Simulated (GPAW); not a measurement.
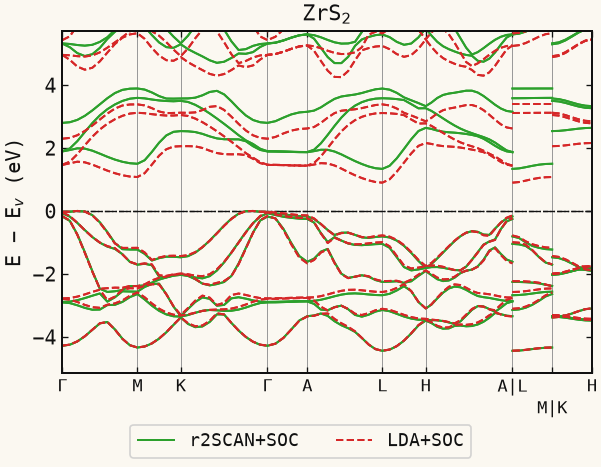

Band structures of CdI2-type ZrS2, space group P-3m1, 3 atoms in the cell (a = 3.691 Å, c = 6.041 Å (hexagonal axes)), by two methods on the same cell. Each is counted from its own valence-band top.

What changes from one method to the other?

Answer. r2SCAN+SOC gives a gap of 1.34 eV along the path and LDA+SOC gives a gap of 0.90 eV along the path. Over the top 3 filled bands the two differ by 0.02 eV on average.

Settings. r2SCAN+SOC: GPAW PAW data sets (gpaw-data 1.2.1), spin-orbit coupling, no magnetisation, 6×6×4 k mesh, 600 eV cutoff, Fermi-Dirac smearing of 0.05 eV (GPAW). LDA+SOC: the program's PAW data sets (release 1.2.1) made for this functional, spin-orbit coupling, no magnetisation, 6×6×3 k mesh, 600 eV cutoff, Fermi-Dirac smearing of 0.05 eV (GPAW 26.7.0).

The cell is at −0 GPa in r2SCAN+SOC and −5 GPa in LDA+SOC. Spin-orbit coupling was added after a scalar SCF, so levels and gaps hold it while energy, forces, pressure and moments don't. This program's spin-orbit splittings come out too wide for heavy elements. LDA, GGA and most meta-GGA functionals understate gaps. The cell is a database's computed one. r2SCAN+SOC: the PAW data sets were made with another functional.

Wall times with 3 atoms in the input: LDA band structure, 70 s; r2SCAN band structure, 4.2 min. They ran on one thread of Arm Neoverse V2. This isn't a like-for-like benchmark. The hosts were shared with other jobs, which can slow a run.
